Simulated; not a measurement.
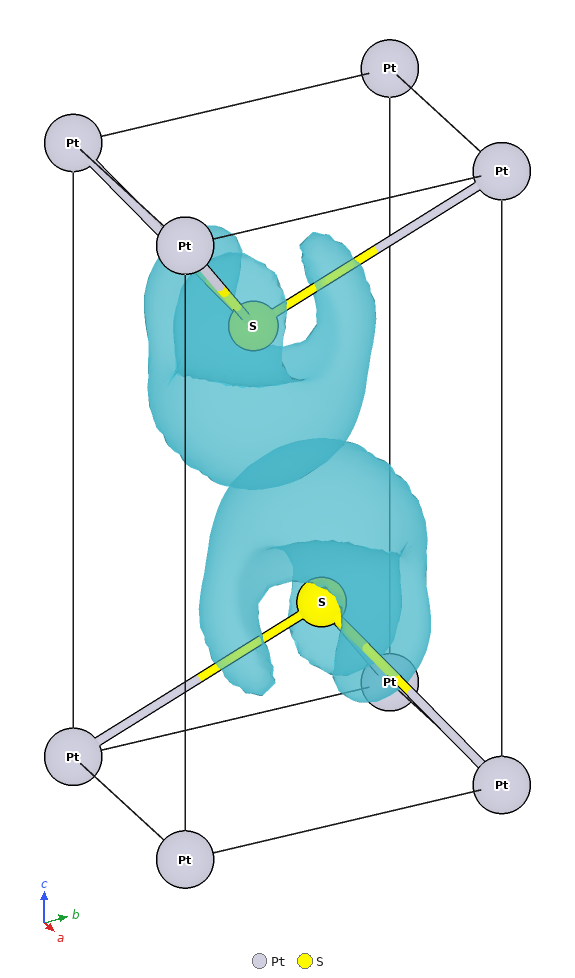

The picture shows: PtS$_{2}$. Isosurface of the ELF at 0.8 (cyan), seen slightly off an axis. Only the valence region is drawn (cores and ρ < 0.01 e/Å³ removed). Sticks mark near contacts.

Space group P-3m1; not relaxed (largest force 0.9 eV/Å); computed pressure about 7 GPa in this cell.

Method: Kohn-Sham DFT of a periodic cell, HSE03, built-in PAW.

In a PAW calculation such maps are meaningful between the atoms, not at the nuclei.

Q: Identify the bonds, lone pairs and shells in this picture.

A: The surface consists of two regions wrapped around S (the valence shell of each), counted in one cell of 3 atoms. Regions shared between cells count once.

Values along some short contacts:
Pt–S (2.34 Å): the ELF peaks at about 0.90 in the valence shell of S, 0.8 Å from its nucleus, and is about 0.50 at the midpoint.

Q: Does the calculation make it a metal, or give it a gap?

A: It is gapped, with a Kohn–Sham gap of 1.8 eV on the k-point mesh, an upper bound to the gap of this method.

Cost: a run of the HSE03 band structure behind this (3 atoms in its input) took 6.6 min of wall time on 2 threads of Intel Xeon at 2.5 GHz (Skylake/Cascade Lake), with a peak memory of 0.84 GiB. The host was shared, so the time is rough. The program was a development build.
